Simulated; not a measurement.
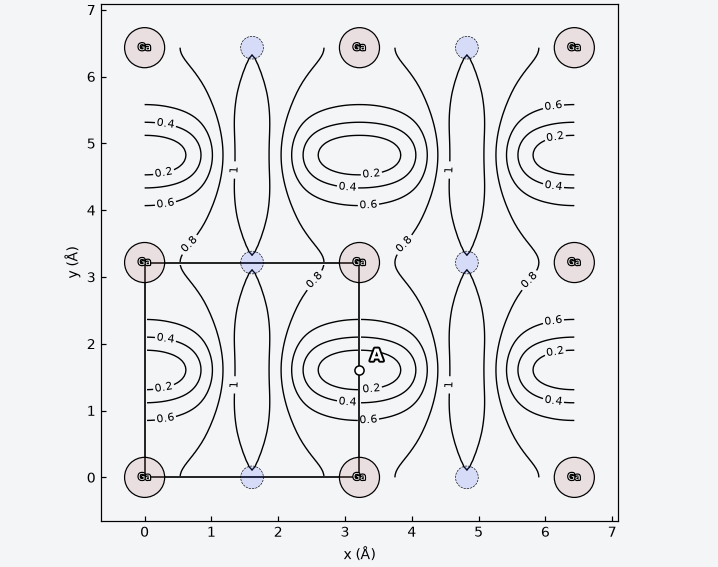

F on a GaN(100) slab cut from the F-43m phase, its upper half relaxed before the scan (6 atoms of substrate and one adsorbate in a 1 × 1 cell). F is moved over the surface cell; relaxed at each place: the height of the adsorbate's atoms; substrate rigid; the origin of the map has the adsorbate above Ga6. Places are given modulo a cell vector. The map is drawn in real space over the plane of the surface. The grid has 8 × 8 points; 25 points were computed and 39 follow by symmetry. All energies are given in eV relative to the lowest grid point. With one adsorbate in each 1 × 1 cell, its nearest image is 3.2 Å away, so neighbouring adsorbates interact. All numbers below come from an electronic-structure code, DFT PBE, scalar-relativistic, plane waves, PAW. Settings: cutoff 420 eV, k-mesh 8×8×1, gaussian smearing 0.05 eV, spin-polarised.

The picture shows contour lines labelled in eV, labelled circles for the atoms of the top layer and small ones for the second layer, the outline of one cell of the 2 × 2 shown, the point A. Between grid points the surface is interpolated.

Question: What is the easiest way out of the well at A, and how high is the barrier?

Answer: The easiest path leads from the well at a bridge site between two Ga atoms, (0/8, 4/8) of the cell vectors to its copy one period on. Its highest point lies about 0.78 eV above the bottom of the first well on the interpolated surface, at the top site over a surface Ga atom, (0/8, 0/8) of the cell vectors. This is the barrier on the constrained surface; relaxing the other coordinates would change it. Long-range motion along the hardest cell direction needs about 1 eV, so the motion is anisotropic.

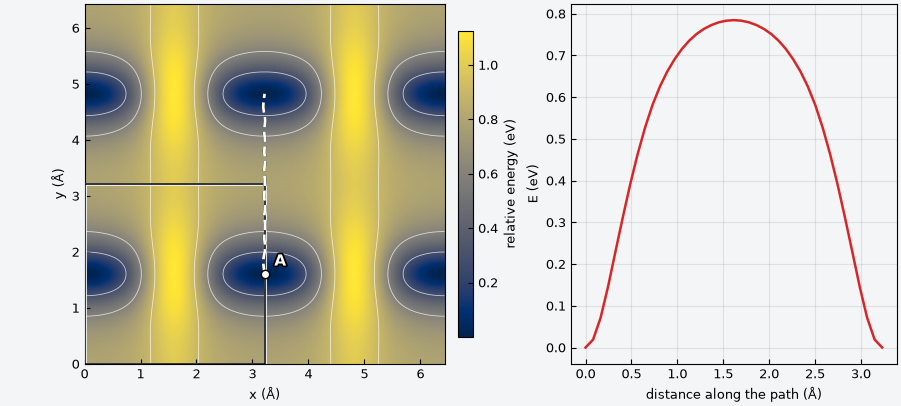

In the figure: a smooth colour map with a few white contour lines, a line along the lowest path, the outline of one cell of the 2 × 2 shown, the energy along the path at the right. Between grid points the surface is interpolated.

The run behind this (7 atoms in its input) took 31 min on 2 threads of AMD EPYC 9R45 (Zen 5). Command: `dft run input.yaml --threads 2 --pin off --max-ram 6144MiB --backend cpu --events-out ev --progress --plain --runs-dir out`. The host was shared with other jobs. The program was a development build.
